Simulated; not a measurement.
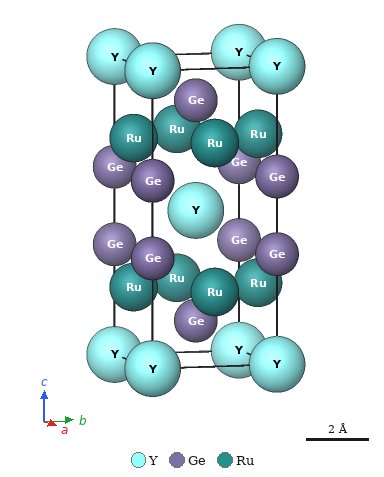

Spheres-only model, viewed slightly off an axis. Atoms at the boundary of the conventional unit cell (the box) are drawn once for each face, edge or corner they touch.

**Work out the formula from the picture.**

YGe2Ru2. The cell holds 2 Y, 4 Ge, 4 Ru, counting shared atoms by their share.

**Which of the Bravais lattices applies?**

Body-centred tetragonal.

**Identify the space group.**

I4/mmm (No. 139), with Y on 2a, Ge on 4e and Ru on 4d.

**Identify the structure type.**

ThCr₂Si₂ type.

Its origin is a structure as deposited in the Crystallography Open Database. It was relaxed with the program, DFT r2SCAN, scalar-relativistic, plane waves, PAW under a constraint or pressure on the cell, so some stress remains.

The run behind this (5 atoms in its input) needed 6.1 min (wall time) on one thread of Arm Neoverse V1, with a peak memory of 1.2 GiB. The host was shared with other jobs. The program was a development build.
